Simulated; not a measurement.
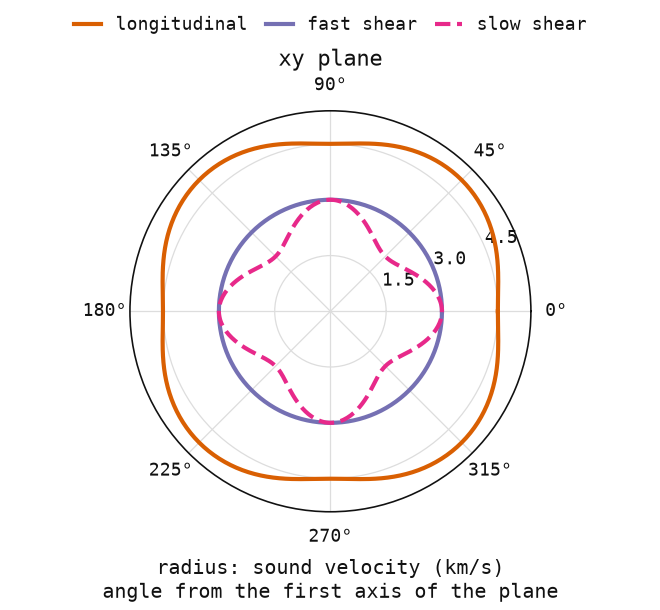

The plot gives the computed sound velocities against the direction of travel in the xy plane, from the elastic constants and the density for InP, space group F-43m (No. 216).

Starting cell:
```
CELL_PARAMETERS angstrom
0.00000 2.93050 2.93050
2.93050 0.00000 2.93050
2.93050 2.93050 0.00000
ATOMIC_POSITIONS crystal
In 0.00000 0.00000 0.00000
P 0.75000 0.75000 0.75000
```

Method: plane-wave DFT, no spin polarisation; elastic constants in Voigt order on the axes of the given cell. Level: PBEsol.

```json
{"setting": "k mesh", "value": "6×6×6"}
{"setting": "occupations", "value": "fixed"}
{"setting": "potentials", "value": "built-in PAW"}
{"setting": "wave cutoff", "value": "420 eV"}
{"setting": "density cutoff", "value": "1680 eV"}
{"setting": "program settings", "value": "xc grid level 2, xc grid task forces"}
```

> How fast does sound travel along the Cartesian axes?

Along x the longitudinal wave runs at 4.51 km/s and the transverse ones at 3.00 and 3.00 km/s, the same along y and z; along x + y they run at 5.00, 3.00 and 2.09 km/s (density 4.81 g/cm³).

Timing: the PBEsol elastic-constant run behind this (2 atoms in its input) took 16 s (wall time) on 2 threads of Intel Xeon at 2.7 GHz, with a peak memory of 0.39 GiB. Launch command: `dft run input.yaml --threads 2 --pin off --max-ram 5632MiB --backend cpu --events-out ev --progress --plain --runs-dir out`. The host was shared with other jobs. The program was a development build.
